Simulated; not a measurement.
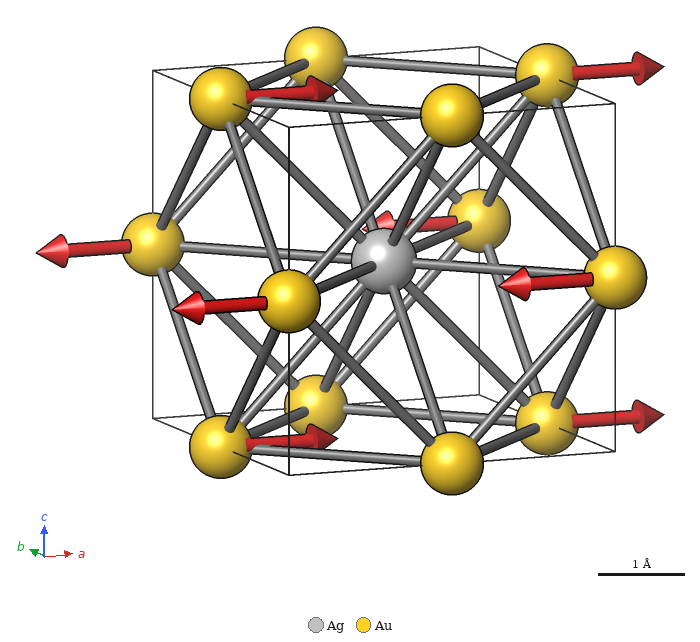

The lowest optical mode of crystalline AgAu$_{3}$, space group Pm-3m (No. 221), at the zone centre. The red arrows are the displacements of the atoms (eigenvector over the root of the mass), of arbitrary overall length and sign. Style: ball-and-stick. Shown: the cell of the calculation, slightly off an axis.

Computed with DFT PBE, scalar-relativistic, plane waves, PAW. (plane-wave cutoff 420 eV; k-point mesh 10 × 10 × 10; occupations fermi dirac; smearing width 0.15 eV; no spin polarisation)

The frequencies depend somewhat on the k-mesh and the smearing.

> Is this crystal at a minimum with respect to the drawn distortion?

Yes: this softest mode has a real frequency, and so have all others here. That speaks for this wave vector alone: the rest of the zone isn't judged here. This is the T₂u mode (triply degenerate; one member of the set is drawn) at 79 cm⁻¹, the lowest optical level, silent by symmetry (neither infrared- nor Raman-active). The Ag atoms stay at rest; atoms of one kind move against one another, with no net shift of their sublattice.

Time and hardware: the PBE phonon run behind this needed 12 min of wall time on 2 threads of Arm Neoverse V1, with a peak memory of 1.8 GiB. The command was `dft run input.yaml --threads 2 --pin off --max-ram 6144MiB --backend cpu --events-out ev --progress --plain --runs-dir out`. The host was shared, so the time is rough. The program was a development build.
